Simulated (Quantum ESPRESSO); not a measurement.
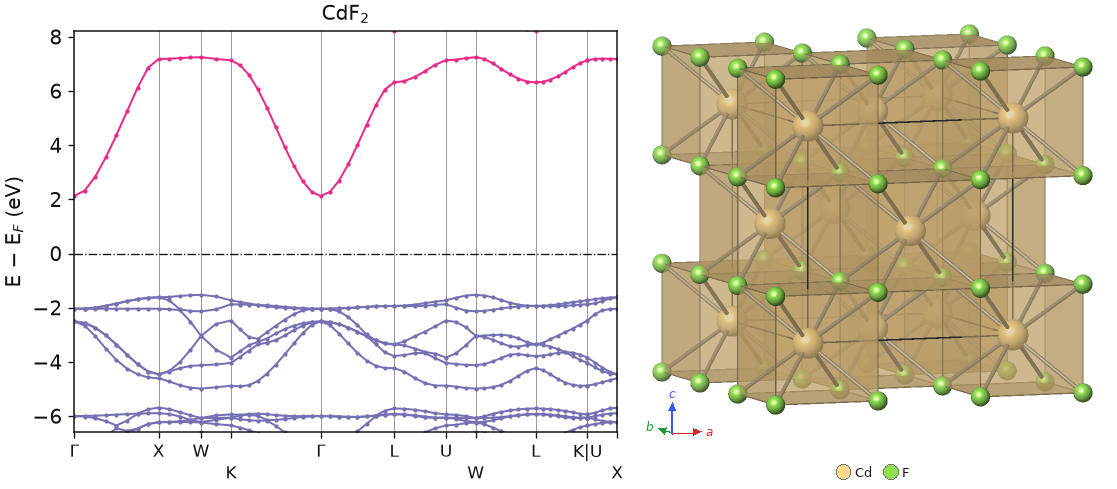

Band structure, beside the structure. Energies are counted from the Fermi level. The path has few k points, so lines between them are rough.

System: fluorite-type CdF₂, space group Fm-3m (No. 225), 3 atoms in the primitive cell.

```xyz
3
Lattice="0.0000 2.6940 2.6940 2.6940 0.0000 2.6940 2.6940 2.6940 0.0000" Properties=species:S:1:pos:R:3 pbc="T T T"
Cd    0.0000    0.0000    0.0000
F     4.0410    4.0410    4.0410
F     1.3470    1.3470    1.3470
```

Level of theory: r2SCAN, SG15 PBE 1.2, no spin polarisation, no spin-orbit coupling, 7×7×7 k mesh, 1197 eV cutoff, Fermi-Dirac smearing of 0.05 eV; code Quantum ESPRESSO 7.5.

Q: Read off the fundamental gap and say whether it is direct.

A: The material is gapped. The gap along this path is 3.65 eV and indirect, from the valence-band top at W to the conduction-band bottom at Γ; the smallest direct gap is 4.17 eV, at Γ. At X the top valence band lies only 0.09 eV lower.

Q: How many bands meet at the valence-band top?

A: The top valence level at W is a single band, not degenerate (spin aside).

Q: What are the direct gaps at U, X and Γ?

A: The direct gaps are 8.86 eV at U, 8.80 eV at X and 4.17 eV at Γ.

Q: How much do the top valence band and the lowest conduction band disperse along the path?

A: The top valence band spans 0.5 eV and the lowest conduction band 5.1 eV.

The potentials were made for another functional. LDA, GGA and most meta-GGA functionals understate gaps.

Timing: the r2SCAN band structure behind this (3 atoms in its input) took 5.7 min on 4 MPI ranks of Arm Neoverse V1. The host was shared with other jobs, which can slow a run.
